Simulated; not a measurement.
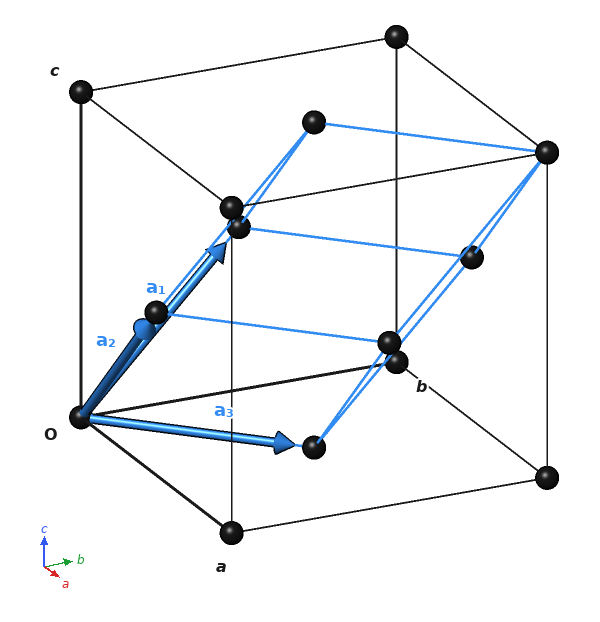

Crystal: LiI, the geometry relaxed with DFT LDA, scalar-relativistic, plane waves, PAW. The conventional cell (thin) and a primitive cell (coloured, vectors a₁, a₂, a₃), with the lattice points alone. All values are computed from the atomic coordinates in the standard setting (tolerance 0.002 Å).

a = 5.803 Å, b = 5.803 Å, c = 5.803 Å, α = 90.00°, β = 90.00°, γ = 90.00°.

What is the centring, and how are the primitive vectors built?

F, face-centred cubic, with lattice points at (0, 0, 0), (1/2, 1/2, 0), (1/2, 0, 1/2), (0, 1/2, 1/2). a₁ = 1/2 b + 1/2 c; a₂ = 1/2 a + 1/2 c; a₃ = 1/2 a + 1/2 b.

Give the primitive cell's size and content.

Edges 4.104, 4.104, 4.104 Å; angles 60.00°, 60.00°, 60.00°; volume 48.86 Å³, 1/4 of the conventional cell; 2 of its 8 atoms.

Cost: the LDA cell relaxation behind this (2 atoms in its input) took 4.9 s (wall time) on one thread of Arm Neoverse V2, with a peak memory of 0.3 GiB. The host was shared, so the time is rough. The program was a development build.
